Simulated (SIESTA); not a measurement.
# A series of single points on PbS

System: PbS (2 atoms in the cell).
Method: Kohn-Sham DFT of a periodic cell, PBEsol, PseudoDojo 0.4 standard, converted to PSML, no spin polarisation (SIESTA 5.4.2).

The 7 runs differ only in the geometry, by an even scaling of the cell at fixed fractional positions. The structure derives from a Materials Project entry.

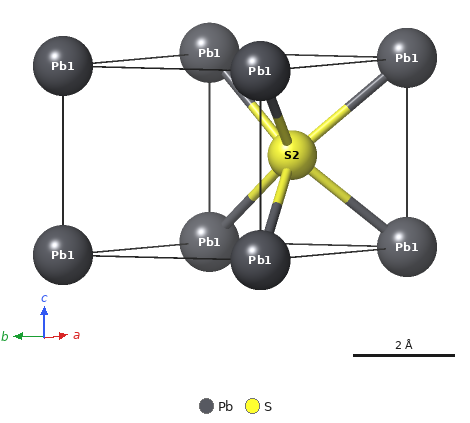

Figure 1. The structure of run 4 (ball-and-stick view of the cell of the calculation, seen at an oblique angle; atoms are numbered from 1 in the order of the input). An atom can appear more than once, as a periodic image.

**Input of run 4**
```
SystemName                      PbS
SystemLabel                     PbS
NumberOfSpecies                 2
NumberOfAtoms                   2
%block ChemicalSpeciesLabel
  1  82 Pb
  2  16 S
%endblock ChemicalSpeciesLabel

LatticeConstant                 1.0 Ang
%block LatticeVectors
     4.0896976867     0.0000000000     0.0000000000
    -2.0448488433     3.5417820905     0.0000000000
     0.0000000000     0.0000000000     3.7881670000
%endblock LatticeVectors
AtomicCoordinatesFormat         Fractional
%block AtomicCoordinatesAndAtomicSpecies
     0.0000000000     0.0000000000     0.0000000000  1  Pb
     0.6666666667     0.3333333333     0.5000000000  2  S
%endblock AtomicCoordinatesAndAtomicSpecies

%block kgrid.MonkhorstPack
    8   0   0  0.0
    0   8   0  0.0
    0   0   7  0.0
%endblock kgrid.MonkhorstPack
XC.Functional                   GGA
XC.Authors                      PBEsol
PAO.BasisSize                   DZP
PAO.EnergyShift                 0.003 Ry
Mesh.Cutoff                     500 Ry
OccupationFunction              FD
ElectronicTemperature           0.05 eV
MaxSCFIterations                120
SCF.MustConverge                false
SCF.Mixer.Method                Pulay
SCF.Mixer.Weight                0.25
SCF.Mixer.History               8
SCF.DM.Tolerance                5.0e-05
SCF.H.Tolerance                 1.0e-03 eV
WriteForces                     true
Charge.Mulliken                 end
%block PAO.Basis
  Pb 4
  n=6 0 2
    6.155 0.000
  n=6 1 2
    8.826 0.000
  n=5 2 2
    4.164 0.000
  n=6 2 1
    8.826
%endblock PAO.Basis
```

Command:
```bash
siesta PbS.fdf > PbS.out 2>&1
```

Lattice vectors (Å) and fractional positions of run 4:
```
   4.089698    0.000000    0.000000
  -2.044849    3.541782    0.000000
   0.000000    0.000000    3.788167
Pb  0.000000  0.000000  0.000000
S   0.666667  0.333333  0.500000
```

Run 3 differs from it as follows:
```diff
-     4.0896976867     0.0000000000     0.0000000000
-    -2.0448488433     3.5417820905     0.0000000000
-     0.0000000000     0.0000000000     3.7881670000
+     4.0622492242     0.0000000000     0.0000000000
+    -2.0311246120     3.5180110247     0.0000000000
+     0.0000000000     0.0000000000     3.7627422943
```

**Results, with one run withheld**

| run | volume per atom (Å³) | free energy per atom, from the lowest run given (meV) | pressure (GPa) | gap on the mesh (eV) |
| --- | --- | --- | --- | --- |
| 1 | 25.789 | 2.13 | 1.29 | 0.00 |
| 2 | 26.338 | 0.00 | 0.01 | 0.00 |
| 3 | 26.887 | ? | ? | ? |
| 4 | 27.435 | 7.34 | −2.05 | 0.10 |
| 5 | 27.984 | 15.96 | −2.96 | 0.17 |
| 6 | 28.533 | 27.54 | −3.77 | 0.25 |
| 7 | 29.082 | 41.73 | −4.50 | 0.31 |

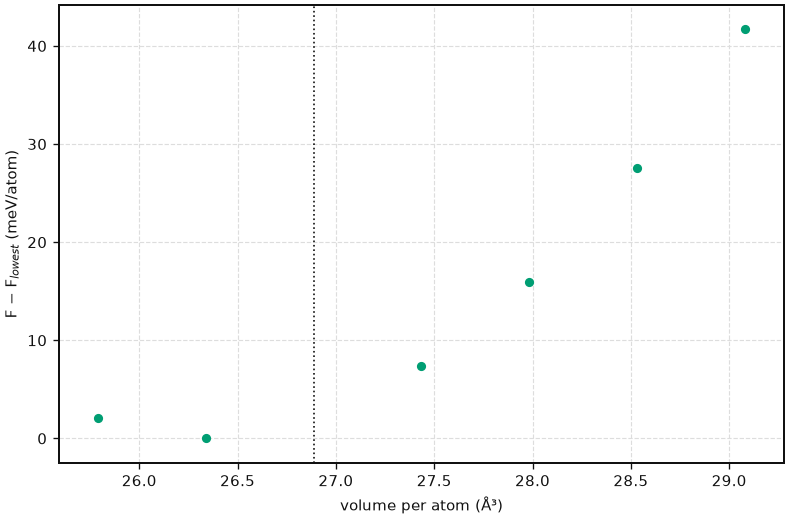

Figure 2. Free energy per atom of the runs given; the dotted line marks run 3.

Fit the runs given and predict run 3.

A cubic polynomial in V^(−2/3) (the Birch–Murnaghan form), fitted to the 6 runs given, misses them by at most 0.03 meV per atom. With x = V^(−2/3) − 0.10980 Å⁻², it reads F = 7.9755 − 5060.8 x + 8.0369e+05 x² + 1.9404e+05 x³ (meV per atom). At run 3 it gives 1.88 meV per atom, and the run itself gives 1.93. The slope of the fit gives a pressure −dF/dV of −1.09 GPa there, and the run prints −1.09 GPa. The fit has its minimum at 26.345 Å³ per atom, where V d²F/dV² gives 55.5 GPa. Cell shape and fractional positions are held, so this is the stiffness under even scaling; the relaxed bulk modulus wasn't computed. The gap on the mesh lies between 0.00 eV (run 1) and 0.31 eV (run 7); run 3 has 0.00 eV. These are gaps of this functional on this mesh, which can miss the band edges; they aren't the measured gap.

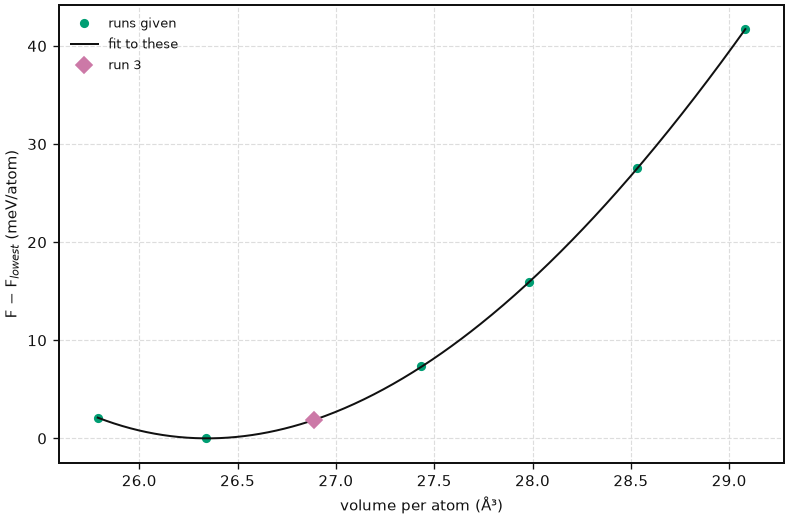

Figure 3. The fit and the withheld run.

**Some lines of the output (run 3)**
```
[...]
outcell: Cell volume (Ang**3)        :     53.7735
stepf: Fermi-Dirac step function
siesta: Etot    =     -2211.477239
siesta: FreeEng =     -2211.477262
        iscf     Eharris(eV)        E_KS(eV)     FreeEng(eV)     dDmax    Ef(eV) dHmax(eV)
siesta: E_KS(eV) =            -2212.3112
siesta: E_KS - E_eggbox =     -2212.3112
siesta: Etot    =     -2212.311174
siesta: FreeEng =     -2212.313783
siesta:         Fermi =      -4.746609
siesta: Cell volume =         53.773491 Ang**3
    Orbital volume contribution        =           2.121407 eV
```

Notes: Points of doubt noted for this run: mulliken charges mean little with such far-reaching orbitals. Spin–orbit coupling is left out, which matters for Pb. With a small basis of atomic orbitals these values can differ much from converged plane-wave results.

Time and hardware: 7 timed runs behind this (PBEsol single point; inputs of 2 atoms) took 24 to 27 s of wall time each (median 25 s), on one thread of Arm Neoverse V2. The hosts were shared with other jobs, which can slow a run.
